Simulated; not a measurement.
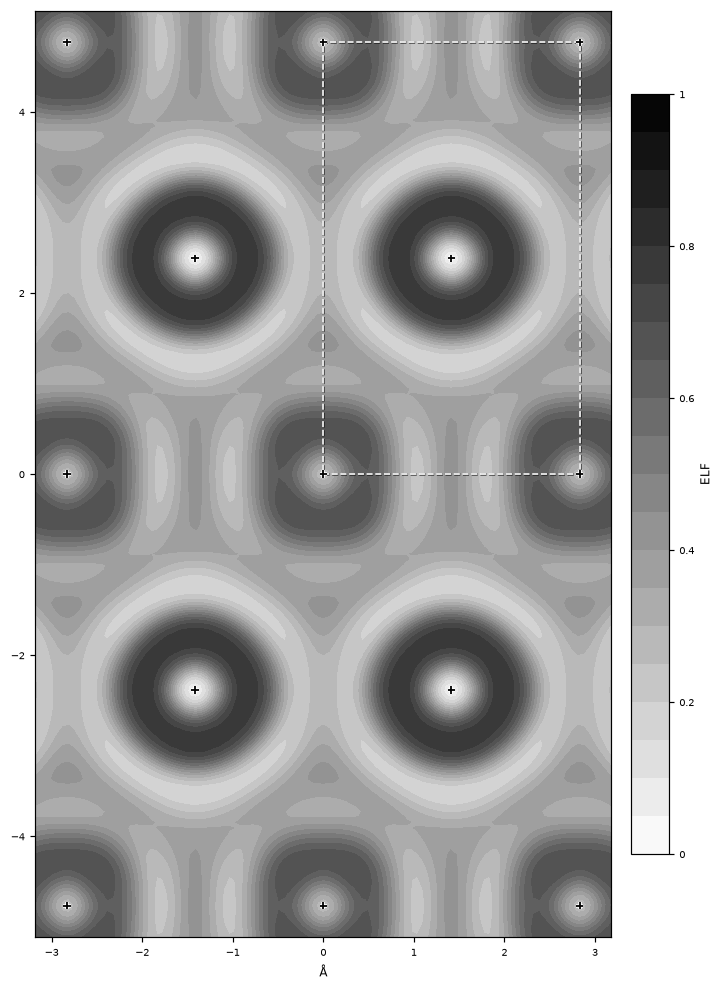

The electron localisation function on a plane through atoms (crosses mark nuclei in the plane).

Method: Kohn-Sham DFT of a periodic cell, PBE0, built-in PAW.

Candidates:
A. CdS, a = 5.43 Å, b = 5.43 Å, c = 5.43 Å, α = 90.00°, β = 90.00°, γ = 90.00°. Space group Fm-3m; a structure from a database of computed crystals, not necessarily the ambient phase.
B. NbIr, a = 2.83 Å, b = 2.83 Å, c = 3.84 Å, α = 90.00°, β = 90.00°, γ = 90.00°. Space group P4/mmm; computed pressure about 6 GPa in this cell.

> Which candidate gave the map?

Candidate B: NbIr on the (011) plane of the conventional cell, which holds Ir and Nb. Nb–Ir (2.77 Å): the ELF is about 0.35 at the midpoint. Nb–Nb (2.83 Å): the ELF is about 0.25 at the midpoint: no shared electron pair shows on this line.

Run times: of two timed runs behind this (PBE0 single point; inputs of 2 atoms), the shorter took 6.2 s of wall time and the longer 17 s, on 2 threads of Arm Neoverse V1 or Arm Neoverse V2. The hosts were shared, so the times are rough. The program was a development build.
